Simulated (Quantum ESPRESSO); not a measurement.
## Run report: InTe, band-structure run (part 1 of 2)

System: InTe (I4/mcm, 8 atoms in the cell).
Method: Kohn-Sham DFT of a periodic cell, PBEsol, GBRV 1.5 PBEsol, no spin polarisation (Quantum ESPRESSO 7.5).

The structure derives from a Materials Project entry.

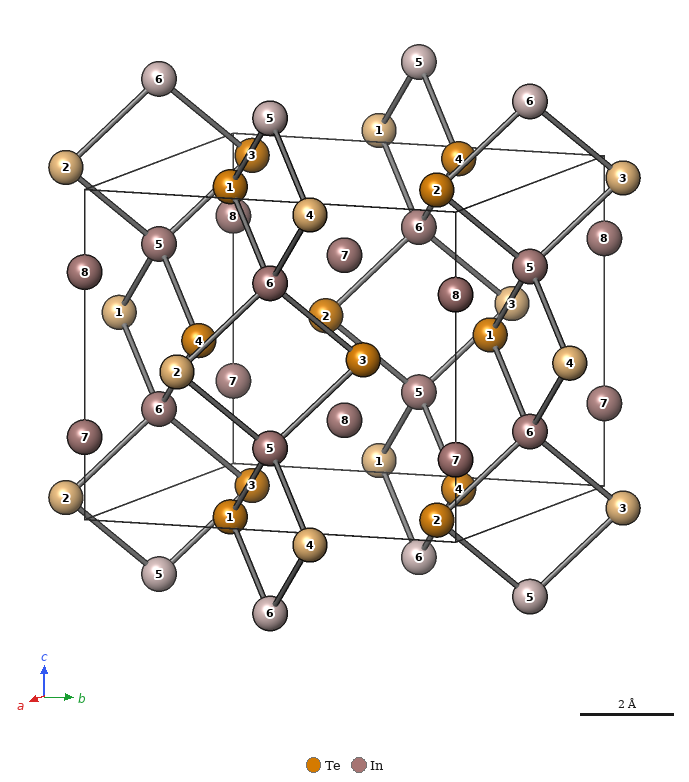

*The input geometry (ball-and-stick view of the cell 2 times as large as that of the calculation, set on its symmetry axes, seen slightly off an axis; neighbours outside the cell are drawn fainter; atoms are numbered from 1 in the order of the input). An atom can appear more than once, as a periodic image.*

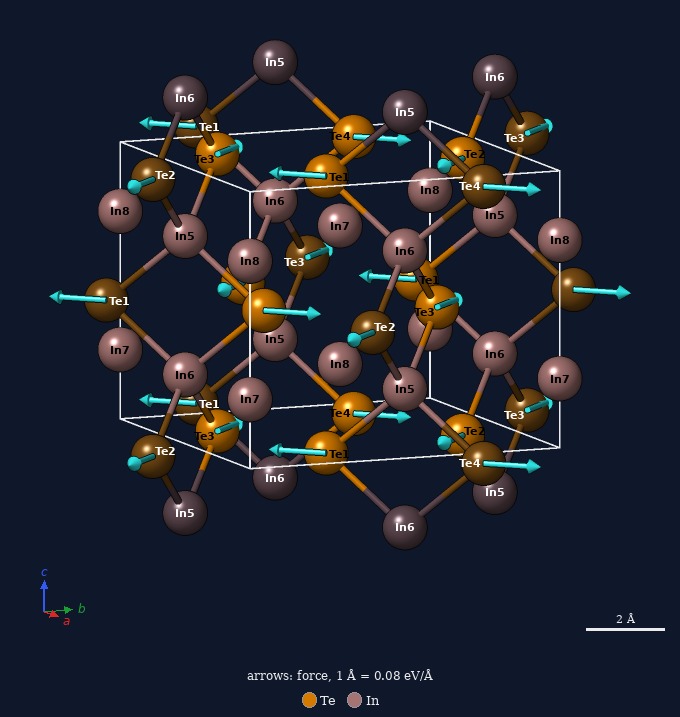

*Forces on the atoms as teal arrows (ball-and-stick view of the cell 2 times as large as that of the calculation, set on its symmetry axes, seen slightly off an axis; neighbours outside the cell are drawn fainter; atoms are numbered from 1 in the order of the input).*

The largest act on all 4 Te atoms (0.13 eV/Å). The geometry is not a stationary point of this energy.

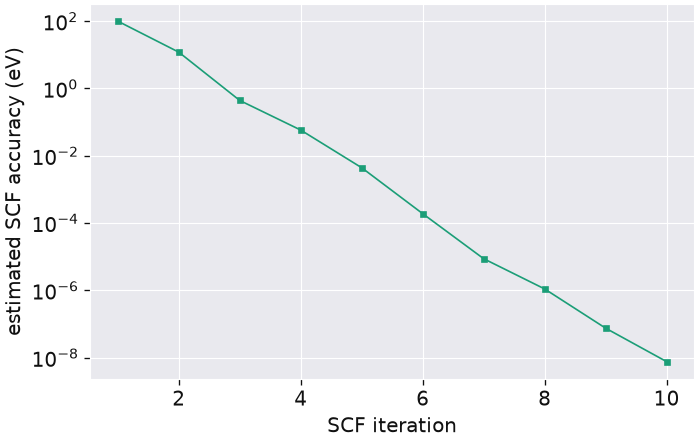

*Convergence of the self-consistent field: estimated SCF accuracy against the iteration.*

The field takes 10 iterations in all.

These pictures come from the run below.

**Input**
```
&CONTROL
  calculation = 'scf'
  prefix = 'pwscf'
  outdir = './tmp'
  pseudo_dir = './pseudo'
  tprnfor = .true.
  tstress = .true.
  disk_io = 'low'
/
&SYSTEM
  ibrav = 0
  celldm(1) = 8
  nat = 8
  ntyp = 2
  ecutwfc = 56
  ecutrho = 448
  nbnd = 50
  occupations = 'smearing'
  smearing = 'fd'
  degauss = 0.00367493
/
&ELECTRONS
  conv_thr = 1.6d-09
  electron_maxstep = 120
  mixing_beta = 0.5
/
ATOMIC_SPECIES
Te   127.6000 te_pbesol_v1.uspp.F.UPF
In   114.8180 in_pbesol_v1.4.uspp.F.UPF
CELL_PARAMETERS alat
 -1.0178123795825   1.0178123795825   0.8505042535411
  1.0178123795825  -1.0178123795825   0.8505042535411
  1.0178123795825   1.0178123795825  -0.8505042535411
ATOMIC_POSITIONS crystal
Te     0.3208237550    0.8208237550    0.1416475100
Te     0.8208237550    0.6791762450    0.5000000000
Te     0.1791762450    0.3208237550    0.5000000000
Te     0.6791762450    0.1791762450    0.8583524900
In     0.7500000000    0.2500000000    0.5000000000
In     0.2500000000    0.7500000000    0.5000000000
In     0.2500000000    0.2500000000    0.0000000000
In     0.7500000000    0.7500000000    0.0000000000
K_POINTS automatic
5 5 5 0 0 0
```

**File bands.in**
```
&CONTROL
  calculation = 'bands'
  prefix = 'pwscf'
  outdir = './tmp'
  pseudo_dir = './pseudo'
  disk_io = 'low'
  verbosity = 'high'
/
&SYSTEM
  ibrav = 0
  celldm(1) = 8
  nat = 8
  ntyp = 2
  ecutwfc = 56
  ecutrho = 448
  nbnd = 50
  occupations = 'smearing'
  smearing = 'fd'
  degauss = 0.00367493
/
&ELECTRONS
  conv_thr = 1d-08
  electron_maxstep = 120
  mixing_beta = 0.5
  diago_full_acc = .true.
  startingwfc = 'random'
/
ATOMIC_SPECIES
Te   127.6000 te_pbesol_v1.uspp.F.UPF
In   114.8180 in_pbesol_v1.4.uspp.F.UPF
CELL_PARAMETERS alat
 -1.0178123795825   1.0178123795825   0.8505042535411
  1.0178123795825  -1.0178123795825   0.8505042535411
  1.0178123795825   1.0178123795825  -0.8505042535411
ATOMIC_POSITIONS crystal
Te     0.3208237550    0.8208237550    0.1416475100
Te     0.8208237550    0.6791762450    0.5000000000
Te     0.1791762450    0.3208237550    0.5000000000
Te     0.6791762450    0.1791762450    0.8583524900
In     0.7500000000    0.2500000000    0.5000000000
In     0.2500000000    0.7500000000    0.5000000000
In     0.2500000000    0.2500000000    0.0000000000
In     0.7500000000    0.7500000000    0.0000000000
K_POINTS crystal
60
 0.0000000000  0.0000000000  0.0000000000 1
 0.0000000000  0.0000000000  0.0833333333 1
 0.0000000000  0.0000000000  0.1666666667 1
 0.0000000000  0.0000000000  0.2500000000 1
 0.0000000000  0.0000000000  0.3333333333 1
 0.0000000000  0.0000000000  0.4166666667 1
 0.0000000000  0.0000000000  0.5000000000 1
-0.0833333333  0.0833333333  0.5000000000 1
-0.1666666667  0.1666666667  0.5000000000 1
-0.2500000000  0.2500000000  0.5000000000 1
-0.3333333333  0.3333333333  0.5000000000 1
-0.4166666667  0.4166666667  0.5000000000 1
-0.5000000000  0.5000000000  0.5000000000 1
-0.4444444444  0.4444444444  0.4444444444 1
-0.3888888889  0.3888888889  0.3888888889 1
-0.3333333333  0.3333333333  0.3333333333 1
-0.2777777778  0.2777777778  0.2777777778 1
-0.2222222222  0.2222222222  0.2222222222 1
-0.1666666667  0.1666666667  0.1666666667 1
-0.1111111111  0.1111111111  0.1111111111 1
-0.0555555556  0.0555555556  0.0555555556 1
 0.0000000000  0.0000000000  0.0000000000 1
 0.0424565144  0.0424565144 -0.0424565144 1
 0.0849130288  0.0849130288 -0.0849130288 1
 0.1273695432  0.1273695432 -0.1273695432 1
 0.1698260576  0.1698260576 -0.1698260576 1
 0.2122825720  0.2122825720 -0.2122825720 1
 0.2547390864  0.2547390864 -0.2547390864 1
 0.2971956008  0.2971956008 -0.2971956008 1
 0.3396521151  0.3396521151 -0.3396521151 1
 0.3821086295  0.3821086295 -0.3821086295 1
 0.4245651439  0.4245651439 -0.4245651439 1
 0.4027445009  0.4027445009 -0.3402445009 1
 0.3809238579  0.3809238579 -0.2559238579 1
 0.3591032150  0.3591032150 -0.1716032150 1
 0.3372825720  0.3372825720 -0.0872825720 1
 0.3154619290  0.3154619290 -0.0029619290 1
 0.2936412860  0.2936412860  0.0813587140 1
 0.2718206430  0.2718206430  0.1656793570 1
 0.2500000000  0.2500000000  0.2500000000 1
 0.1875000000  0.3125000000  0.1875000000 1
 0.1250000000  0.3750000000  0.1250000000 1
 0.0625000000  0.4375000000  0.0625000000 1
 0.0000000000  0.5000000000  0.0000000000 1
-0.0606521634  0.5107764080  0.0606521634 1
-0.1213043268  0.5215528160  0.1213043268 1
-0.1819564903  0.5323292240  0.1819564903 1
-0.2426086537  0.5431056320  0.2426086537 1
-0.3032608171  0.5538820400  0.3032608171 1
-0.3639129805  0.5646584481  0.3639129805 1
-0.4245651439  0.5754348561  0.4245651439 1
-0.5000000000  0.5000000000  0.5000000000 1
 0.0000000000  0.0000000000  0.5000000000 1
 0.0357142857  0.0357142857  0.4642857143 1
 0.0714285714  0.0714285714  0.4285714286 1
 0.1071428571  0.1071428571  0.3928571429 1
 0.1428571429  0.1428571429  0.3571428571 1
 0.1785714286  0.1785714286  0.3214285714 1
 0.2142857143  0.2142857143  0.2857142857 1
 0.2500000000  0.2500000000  0.2500000000 1
```

Launched with:
```bash
OMP_NUM_THREADS=1 mpirun -n 2 pw.x -nk 2 -in pw.in > pw.out
OMP_NUM_THREADS=1 mpirun -n 2 pw.x -nk 2 -in bands.in > bands.out
```

**What the program printed**
```
This program is part of the open-source Quantum ESPRESSO suite
     for quantum simulation of materials; please cite
         "P. Giannozzi et al., J. Phys.:Condens. Matter 21 395502 (2009);
         "P. Giannozzi et al., J. Phys.:Condens. Matter 29 465901 (2017);
         "P. Giannozzi et al., J. Chem. Phys. 152 154105 (2020);
          URL
     in publications or presentations arising from this work. More details at

     Message from routine setup:
     using ibrav=0 with symmetry is DISCOURAGED, use correct ibrav instead

     K-points division:     npool     =       2
     Subspace diagonalization in iterative solution of the eigenvalue problem:
     a serial algorithm will be used

     G-vector sticks info
     --------------------
     sticks:   dense  smooth     PW     G-vecs:    dense   smooth      PW
     Sum        5577    2783    761               288729   102249   14769

     Using Slab Decomposition

     bravais-lattice index     =            0
     lattice parameter (alat)  =       8.0000  a.u.
     unit-cell volume          =    1804.4377 (a.u.)^3
     number of atoms/cell      =            8
     number of atomic types    =            2
     number of electrons       =        76.00
     number of Kohn-Sham states=           50
     kinetic-energy cutoff     =      56.0000  Ry
     charge density cutoff     =     448.0000  Ry
     scf convergence threshold =      1.6E-09
     mixing beta               =       0.5000
     number of iterations used =            8  plain     mixing
     Exchange-correlation= SLA  PW   PSX  PSC
                           (   1   4  10   8   0   0   0)

     celldm(1)=   8.000000  celldm(2)=   0.000000  celldm(3)=   0.000000
     celldm(4)=   0.000000  celldm(5)=   0.000000  celldm(6)=   0.000000

     crystal axes: (cart. coord. in units of alat)
               a(1) = (  -1.017812   1.017812   0.850504 )
               a(2) = (   1.017812  -1.017812   0.850504 )
               a(3) = (   1.017812   1.017812  -0.850504 )

     reciprocal axes: (cart. coord. in units 2 pi/alat)
               b(1) = ( -0.000000  0.491250  0.587887 )
               b(2) = (  0.491250 -0.000000  0.587887 )
               b(3) = (  0.491250  0.491250  0.000000 )

     PseudoPot. # 1 for Te read from file:
     te_pbesol_v1.uspp.F.UPF
     Pseudo is Ultrasoft + core correction, Zval =  6.0
     Generated by new atomic code, or converted to UPF format
     Using radial grid of  891 points,  5 beta functions with:
                l(1) =   0
                l(2) =   0
                l(3) =   1
                l(4) =   1
                l(5) =   2
     Q(r) pseudized with  6 coefficients,  rinner =    1.800   1.800   1.800
                                                       1.800   1.800

     PseudoPot. # 2 for In read from file:
     in_pbesol_v1.4.uspp.F.UPF
     Pseudo is Ultrasoft + core correction, Zval = 13.0
     Generated by new atomic code, or converted to UPF format
     Using radial grid of  889 points,  6 beta functions with:
                l(1) =   0
                l(2) =   0
                l(3) =   1
                l(4) =   1
                l(5) =   2
                l(6) =   2
     Q(r) pseudized with  6 coefficients,  rinner =    1.400   1.400   1.400
                                                       1.400   1.400

     atomic species   valence    mass     pseudopotential
     Te                6.00   127.60000     Te( 1.00)
     In               13.00   114.81800     In( 1.00)

     16 Sym. Ops., with inversion, found ( 8 have fractional translation)

   Cartesian axes

     site n.     atom                  positions (alat units)
         1        Te     tau(   1) = (   0.6530768  -0.3647356   0.8505043  )
         2        Te     tau(   2) = (   0.3647356   0.6530768   0.8505043  )
         3        Te     tau(   3) = (   0.6530768   0.3647356   0.0000000  )
         4        Te     tau(   4) = (   0.3647356   1.3825480  -0.0000000  )
         5        In     tau(   5) = (  -0.0000000   1.0178124   0.4252521  )
         6        In     tau(   6) = (   1.0178124  -0.0000000   0.4252521  )
         7        In     tau(   7) = (   0.0000000   0.0000000   0.4252521  )
         8        In     tau(   8) = (  -0.0000000  -0.0000000   1.2757564  )

     number of k points=    18  Fermi-Dirac smearing, width (Ry)=  0.0037
                       cart. coord. in units 2pi/alat
        k(    1) = (   0.0000000   0.0000000   0.0000000), wk =   0.0160000
        k(    2) = (   0.0982499   0.0982499   0.0000000), wk =   0.0640000
        k(    3) = (   0.1964999   0.1964999   0.0000000), wk =   0.0640000
        k(    4) = (   0.0982499  -0.0000000   0.1175773), wk =   0.1280000
        k(    5) = (   0.1964999   0.0982499   0.1175773), wk =   0.2560000
        k(    6) = (   0.2947498   0.1964999   0.1175773), wk =   0.1280000
        k(    7) = (   0.1964999  -0.0000000   0.2351546), wk =   0.1280000
        k(    8) = (   0.2947498   0.0982499   0.2351546), wk =   0.2560000
        k(    9) = (   0.0982499  -0.0982499   0.2351546), wk =   0.1280000
        k(   10) = (   0.1964999   0.1964999   0.2351546), wk =   0.1280000
        k(   11) = (   0.0000000   0.0000000   0.2351546), wk =   0.0320000
        k(   12) = (  -0.0000000  -0.0982499   0.3527319), wk =   0.1280000
        k(   13) = (   0.0000000   0.2947498  -0.1175773), wk =   0.1280000
        k(   14) = (  -0.3929997  -0.0982499  -0.1175773), wk =   0.1280000
        k(   15) = (   0.0000000   0.1964999   0.0000000), wk =   0.0640000
        k(   16) = (   0.0982499   0.2947498   0.0000000), wk =   0.1280000
        k(   17) = (  -0.0000000  -0.0000000   0.4703092), wk =   0.0320000
        k(   18) = (   0.0000000   0.3929997  -0.0000000), wk =   0.0640000

     Dense  grid:   288729 G-vectors     FFT dimensions: (  96,  96,  96)

     Smooth grid:   102249 G-vectors     FFT dimensions: (  64,  64,  64)

     Initial potential from superposition of free atoms

     starting charge      69.9992, renormalised to      76.0000
     Starting wfcs are   52 randomized atomic wfcs

     Self-consistent Calculation

     iteration #  1     ecut=    56.00 Ry     beta= 0.50
     Davidson diagonalization with overlap
     ethr =  1.00E-02,  avg # of iterations =  3.3

     total energy              =    -636.02913200 Ry
     estimated scf accuracy    <       7.69816240 Ry

     iteration #  2     ecut=    56.00 Ry     beta= 0.50
     Davidson diagonalization with overlap
     ethr =  1.00E-02,  avg # of iterations =  2.0

     total energy              =    -638.43673634 Ry
     estimated scf accuracy    <       0.91553410 Ry

     iteration #  3     ecut=    56.00 Ry     beta= 0.50
     Davidson diagonalization with overlap
     ethr =  1.20E-03,  avg # of iterations =  2.0

     total energy              =    -638.62382388 Ry
     estimated scf accuracy    <       0.03198191 Ry

     iteration #  4     ecut=    56.00 Ry     beta= 0.50
     Davidson diagonalization with overlap
     ethr =  4.21E-05,  avg # of iterations =  5.3

     total energy              =    -638.62896627 Ry
     estimated scf accuracy    <       0.00426548 Ry

     iteration #  5     ecut=    56.00 Ry     beta= 0.50
     Davidson diagonalization with overlap
     ethr =  5.61E-06,  avg # of iterations =  4.9

     total energy              =    -638.62939953 Ry
     estimated scf accuracy    <       0.00032163 Ry
```

Cost: the PBEsol band structure behind this (8 atoms in its input) took 12 min (wall time) on 2 MPI ranks of Intel Xeon Platinum 8259CL (Skylake/Cascade Lake). The host was shared with other jobs, which can slow a run.
